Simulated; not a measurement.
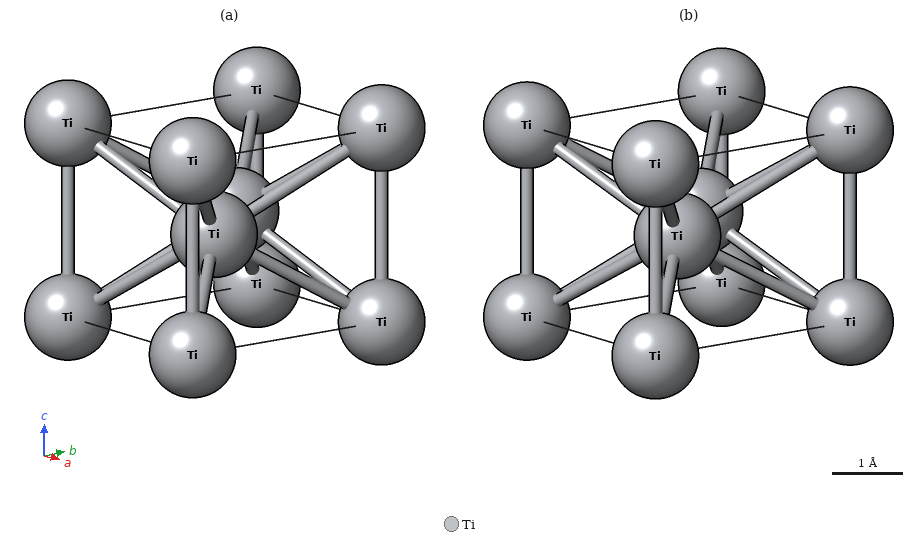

Left: solid Ti (set up in P6/mmm). Right: the same structure after one change, at the same scale. A ball-and-stick model of the cell of the calculation, seen slightly off an axis.

Theory: DFT r2SCAN, scalar-relativistic, plane waves, PAW. Set-up: plane-wave cutoff 500 eV; k-point mesh 12 × 12 × 18; occupations gaussian; smearing width 0.1 eV; no spin polarisation.

Question: Which change leads from the left to the right?

Answer: Biaxial strain in the a–b plane, +3.0 %, is applied. The c axis and the atoms are relaxed.

Question: And its effect?

Answer: The drawn cell changes as follows: a = b 4.568 → 4.705 Å (+3.0 %), c 2.825 → 2.796 Å (−1.0 %); the volume changes by +5.0 %. The atoms keep their places relative to the cell (all moves are under 0.005 Å). Near-neighbour distances before and after: Ti–Ti 2.637 → 2.716 Å, Ti–Ti 2.992 → 3.055 Å, Ti–Ti 2.825 → 2.796 Å. The space group stays P6/mmm (No. 191). It costs 24.7 meV per atom. The pressure goes from 0.0 to −5.1 GPa. The principal stresses (compression positive) are 0.0 GPa along c and −7.6 GPa across it. It is metallic before and after.

Wall time of the runs with 3 atoms in the input, where recorded: r2SCAN single point, 32 s; r2SCAN cell relaxation, 2.6 min. They ran on one thread of Arm Neoverse V1. This isn't a like-for-like benchmark. The hosts were shared, and the program was a development build.
